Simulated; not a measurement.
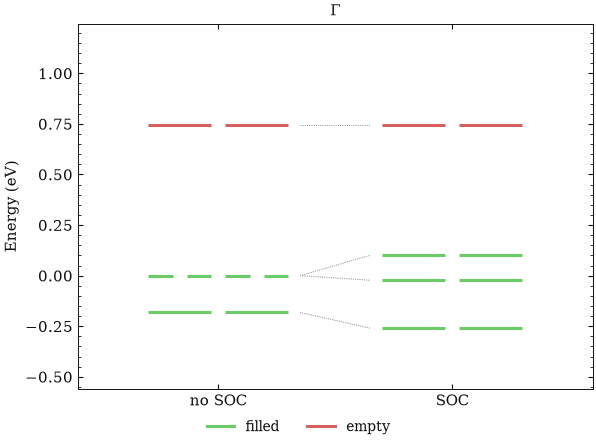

Levels at Γ, each bar one state with spin counted. Zero is the valence top without spin-orbit coupling, and the two sets are aligned on the mean of the six top valence states at Γ.

System: Cd2SeS, space group P3m1, 4 atoms in the cell, relaxed with r2SCAN; a = 4.251 Å, c = 6.929 Å (hexagonal axes). Run without spin-orbit coupling: PBE, built-in PAW set, 12×12×4 k mesh, 420 eV cutoff, Fermi-Dirac smearing of 0.02 eV. Run with it: PBE, built-in PAW set, 12×12×4 k mesh, 420 eV cutoff, Fermi-Dirac smearing of 0.02 eV. Neither carries moments.

> How does spin-orbit coupling change the valence top at Γ?

Without it a twofold level lies 0.182 eV above a single one. The coupling mixes them into three pairs, the lower two 0.124 and 0.361 eV under the top one.

> What happens to the direct gaps?

The vertical gap goes from 0.75 to 0.65 eV at Γ.

> And the smallest gap over all k points computed?

It narrows from 0.75 eV (valence top at Γ, conduction bottom at Γ) to 0.65 eV.

LDA, GGA and most meta-GGA functionals understate gaps. The cell comes from a database of computed structures, and whether it is the stable form of this composition wasn't checked.

Run times: of two timed runs behind this (inputs of 4 atoms), the shorter took 24 s of wall time and the longer 1.9 min, on 2 threads of Arm Neoverse V1. For example: PBE band structure, 24 s. Launch command: `dft run input.yaml --threads 2 --pin off --max-ram 2211MiB --backend cpu --events-out ev --progress --plain --runs-dir out`. The hosts were shared with other jobs. The program was a development build.
